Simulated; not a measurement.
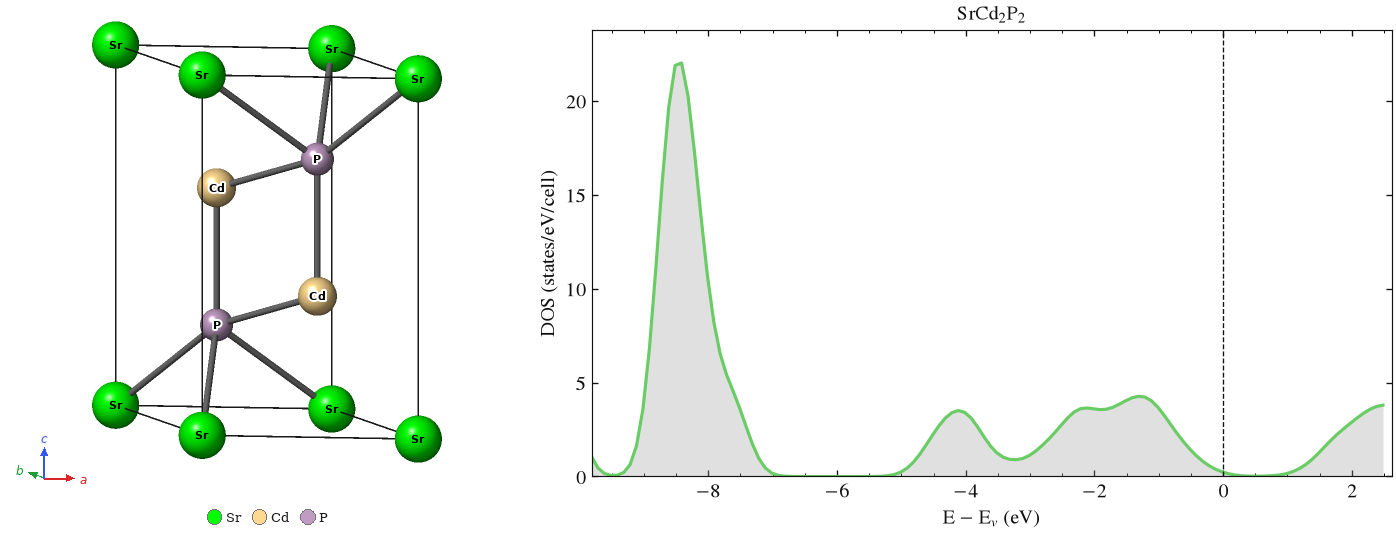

Density of states, beside the structure. Energies are counted from the top of the valence band. The DOS curve is built from the levels of the k mesh with Gaussians 0.55 eV wide, which also blur the band edges; ripples of that width can come from the mesh.

The material is SrCd$_{2}$P$_{2}$, space group P-3m1 (No. 164), 5 atoms in the cell, relaxed with r2SCAN; a = 4.356 Å, c = 7.300 Å (hexagonal axes).

Level of theory: PBE, built-in PAW set, no spin polarisation, no spin-orbit coupling, 12×12×4 k mesh, 420 eV cutoff.

Is there a gap at the Fermi level, and how wide?

There is a gap; over the k points computed it is 0.76 eV (direct to within 0.02 eV).

Where is the tallest peak of the filled states in the window?

Within the window shown, the tallest peak of the filled states lies 8.4 eV under the valence-band top, at about 22 states per eV and cell.

LDA, GGA and most meta-GGA functionals understate gaps. The cell comes from a database of computed structures, and whether it is the stable form of this composition wasn't checked.

The PBE band structure behind this (5 atoms in its input) took 8.2 s of wall time on 4 threads of Arm Neoverse V2. Command: `dft run input.yaml --threads 4 --pin off --max-ram 5529MiB --backend cpu --events-out ev --progress --plain --runs-dir out`. The host was shared, so the time is rough. The program was a development build.
